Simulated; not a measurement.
System: CuPt, space group R-3m (No. 166).

The given structure:
```
CELL_PARAMETERS angstrom
1.36230 0.78652 4.24445
-1.36230 0.78652 4.24445
0.00000 -1.57305 4.24445
ATOMIC_POSITIONS crystal
Pt 0.50000 0.50000 0.50000
Cu 0.00000 0.00000 0.00000
```

Computed with an electronic-structure code: plane-wave DFT, no spin polarisation; energies at scaled volumes of the given cell, shape and fractions fixed, counted from the fit's minimum, third-order Birch-Murnaghan fit. Level: LDA.

k mesh 11×11×11; occupations Fermi–Dirac; smearing width 0.05 eV; potentials built-in PAW; wave cutoff 420 eV; density cutoff 1680 eV.

Predict the energy against volume. The volume takes the values 12.82, 13.10, 13.37, 13.64, 13.92, 14.19, 14.46 Å³/atom.

A third-order Birch–Murnaghan fit gives V0 = 13.07 Å³/atom, B0 = 249 GPa and B′ = 5.2. The energy is 3.68 meV/atom at volume 12.82 Å³/atom and 93.55 meV/atom at 14.46 Å³/atom; the lowest computed point is at volume 13.10 Å³/atom (0.05 meV/atom), and no other minimum shows.

| volume (Å³/atom) | energy (meV/atom) |
| --- | --- |
| 12.82 | 3.68 |
| 13.10 | 0.05 |
| 13.37 | 5.17 |
| 13.64 | 17.97 |
| 13.92 | 37.50 |
| 14.19 | 62.94 |
| 14.46 | 93.55 |

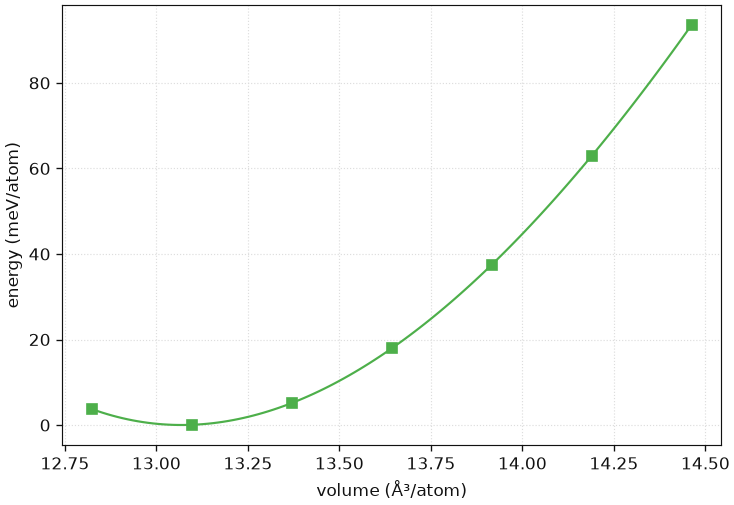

Limits of the calculation: spin-orbit coupling left out, heavy elements; shape and atomic fractions are frozen while scaling, which makes layered, chain and framework solids too stiff.

Time and hardware: a run of the LDA equation of state behind this (2 atoms in its input) needed 44 s of wall time on one thread of Intel Xeon at 2.3 GHz. The host was shared, so the time is rough. The program was a development build.
